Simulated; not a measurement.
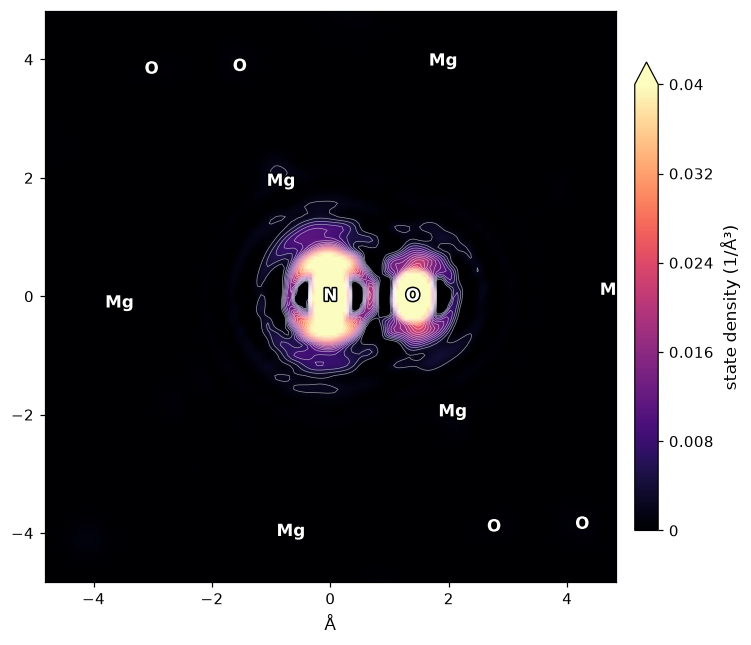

N on an oxygen site in MgO2 (48-site supercell, relaxed). Density of the Kohn–Sham states between +0.17 and +0.27 eV from the Fermi level (set midway between the highest filled and lowest empty level), scaled to one electron: a map on a plane through the defect site (centre) and two of its neighbours; periodic copies of the defect may show near the edges.

Host space group Pa-3; k mesh 2×2×2, Gaussian smearing of 0.05 eV; spin-polarised. The host cell comes from a database of computed structures, not from a measurement. Periodic copies of the defect are only 8.4 Å apart, so its states may overlap. The defect started at one place with small seeded moments; other sites and spin states weren't tried.

These are results of DFT PBE, scalar-relativistic, plane waves, PAW, not measurements.

In a PAW calculation such maps are meaningful between the atoms, not at the nuclei.

Is this a localised defect state, and where does it sit?

The state is localised: about 90 % of it stands above the even share that like atoms far from the site hold, and about 80 % lies on the two atoms within 1.7 Å of the site, out of 48. The largest shares are on the N atom at the site (60 %) and one O atom 1.4 Å from the site (25 %).
- Shares are sums over atomic cells sized by the Bader volumes.
- Projected on a minimal set of atomic orbitals, a measure other than the cells, its character is N 2p (65 %) and O 2p (30 %).
- The window holds 1 spin-orbital, empty, all of one spin.
- The perfect supercell's gap on this k mesh is 4.0 eV (semilocal functionals narrow gaps, and a coarse mesh can miss the band edges).

Timing: 4 timed runs behind this (inputs of 48 atoms) took 4.2 s to 3 min of wall time each, on 4 threads of Arm Neoverse V1. Launch command: `dft run input.yaml --threads 4 --pin off --max-ram 10240MiB --backend cpu --events-out ev --progress --plain --runs-dir out`. The machines were shared, so the times are rough. The program was a development build.
